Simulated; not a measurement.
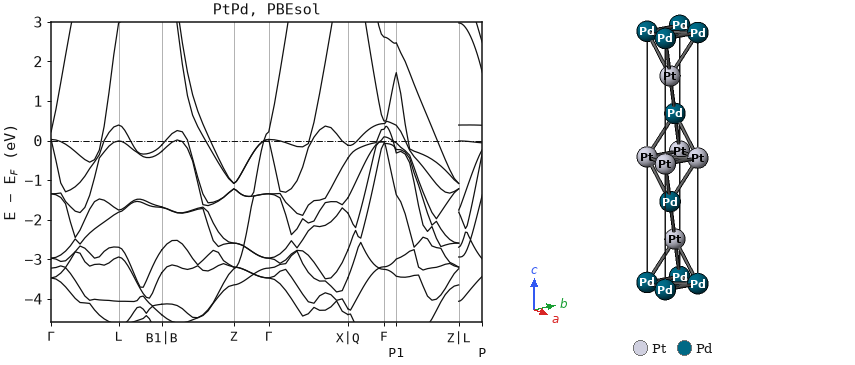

Band structure, beside the structure. Energies are counted from the Fermi level.

System: PtPd, space group R-3m (No. 166), 2 atoms in the primitive cell; a = 2.767 Å, c = 13.681 Å (hexagonal axes).

Method: PBEsol, JTH PAW, no spin polarisation, no spin-orbit coupling, 11×11×11 k mesh, 1110 eV cutoff, Fermi-Dirac smearing of 0.05 eV.

Q: Is there a gap at the Fermi level?

A: A metal: bands cross the Fermi level along this path.

Spin-orbit coupling is left out, which matters for Pt. The PAW data sets were made with another functional. With so many states at the Fermi level a magnetic or distorted state may lie lower. The cell is at −5 GPa in this functional. The cell comes from a database of computed structures, and whether it is the stable form of this composition wasn't checked. Bands are joined in order of energy, so crossings between the computed points show as kinks or gaps. In reduced coordinates of the cell that was run, L is (0.5, 0, 0), B1 is (0.5, 0.187, −0.187), B is (0.813, 0.5, 0.187), Z is (0.5, 0.5, 0.5), X is (0.344, 0, −0.344), Q is (0.656, 0.344, 0), F is (0.5, 0.5, 0), P1 is (0.656, 0.656, 0.187) and P is (0.813, 0.344, 0.344).

Timing: the PBEsol band structure behind this (2 atoms in its input) took 16 s of wall time on 2 threads of Arm Neoverse V2, with a peak memory of 0.54 GiB. Launch command: `dft run input.yaml --threads 2 --pin off --max-ram 5632MiB --backend cpu --events-out ev --progress --plain --runs-dir out`. The host was shared with other jobs. The program was a development build.
